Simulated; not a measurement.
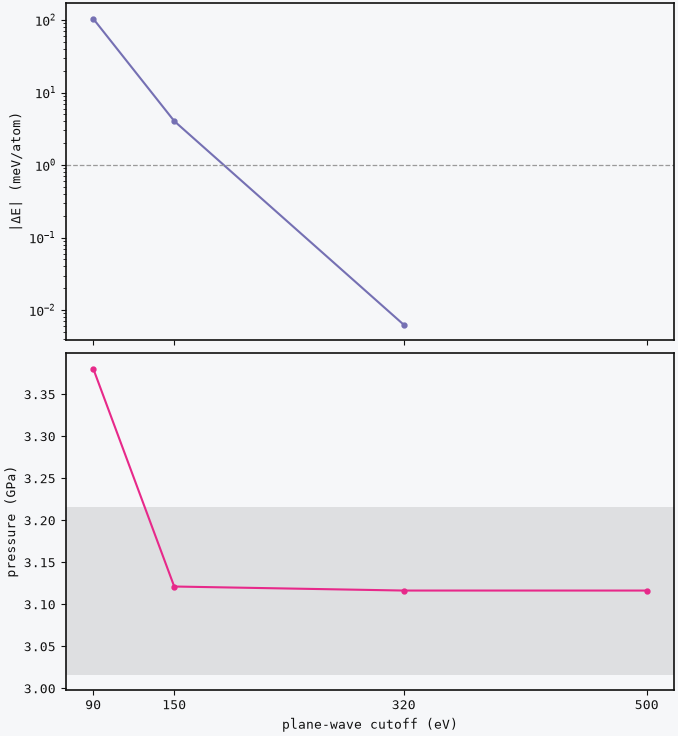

One cell, run at 4 values of the plane-wave cutoff (density cutoff scaled with it).
ScS (Fm-3m, 2 atoms in the cell); DFT, PBE, all-electron LAPW, scalar-relativistic; 10×10×10 k-mesh, Fermi–Dirac smearing of 0.02 eV.
ΔE is the free energy less its value at the largest setting, 500 eV.
Dashed lines or grey bands mark the tolerance: 1 meV/atom and 0.1 GPa.
The pressure holds the program's Pulay correction for the finite basis; without it, low cutoffs would be much further off.

**What is enough for the free energy to 1 meV/atom?**

The free energy is within 1 meV/atom of the largest setting's value from 320 eV on. It is off by 100 meV/atom at 90 eV and 4 meV/atom at 150 eV (always above it). The smaller bases give higher energies, which fall towards the limit as the basis grows.

**How does the pressure behave (tolerance 0.1 GPa)?**

The pressure is within 0.1 GPa of the largest setting's value from 150 eV on. It is 3.38 GPa at 90 eV and 3.12 GPa at 500 eV.

Time and hardware: 4 timed runs behind this (inputs of 2 atoms) took 5.2 to 26 s of wall time each, on one thread of Arm Neoverse V1. Launch command: `dft run input.yaml --threads 1 --pin off --max-ram 2048MiB --backend cpu --events-out ev --progress --plain --runs-dir out`. The hosts were shared with other jobs. The program was a development build.
